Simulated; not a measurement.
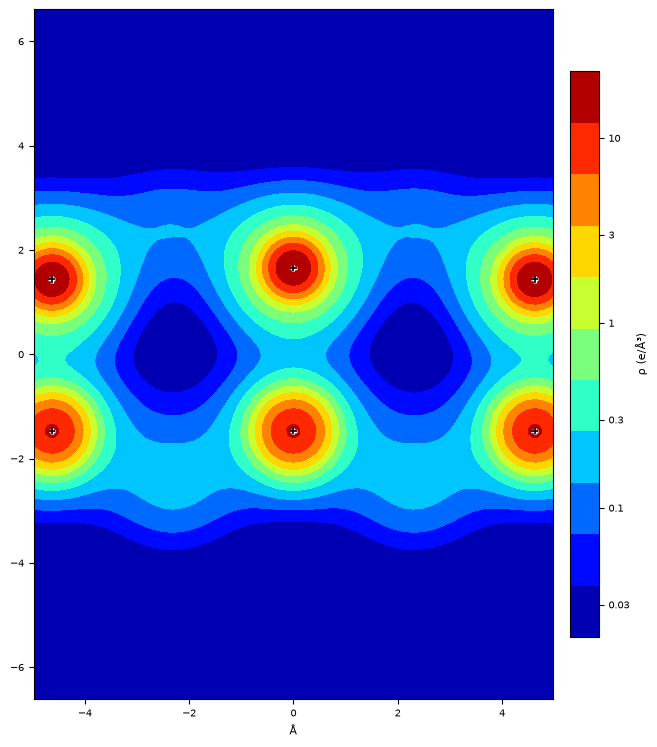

The valence electron density on a plane through atoms (crosses mark nuclei in the plane).

These are results of DFT PBE+D3(BJ), scalar-relativistic, plane waves, PAW, not measurements.

Candidates:
A. In$_{8}$Sb$_{8}$RuO$_{4}$ (slab), a = 9.26 Å, b = 9.26 Å, c = 25.00 Å, α = 90.00°, β = 90.00°, γ = 120.00°. Relaxed with some atoms held in place (force components of up to 0.3 eV/Å remain on those); computed without spin polarisation.
B. InSb (slab), a = 9.26 Å, b = 9.26 Å, c = 24.70 Å, α = 90.00°, β = 90.00°, γ = 120.00°. Not relaxed (largest force component 0.4 eV/Å).

Q: Which candidate gave the map?

A: Candidate B: InSb on the (100) plane of the calculation cell, a cut from vacuum to vacuum, which holds In and Sb. In–Sb (2.91 Å): the density is about 0.28 e/Å³ at the midpoint. In–Sb (3.13 Å): the density is about 0.21 e/Å³ at the midpoint.

Wall-clock times: PBE+D3(BJ) single point (16 atoms), 19 s; PBE+D3(BJ) relaxation (21 atoms), 4.7 min. They ran on 4 threads of Intel Xeon 6975P-C (Granite Rapids). This isn't a like-for-like benchmark. The hosts were shared with other jobs. The program was a development build.
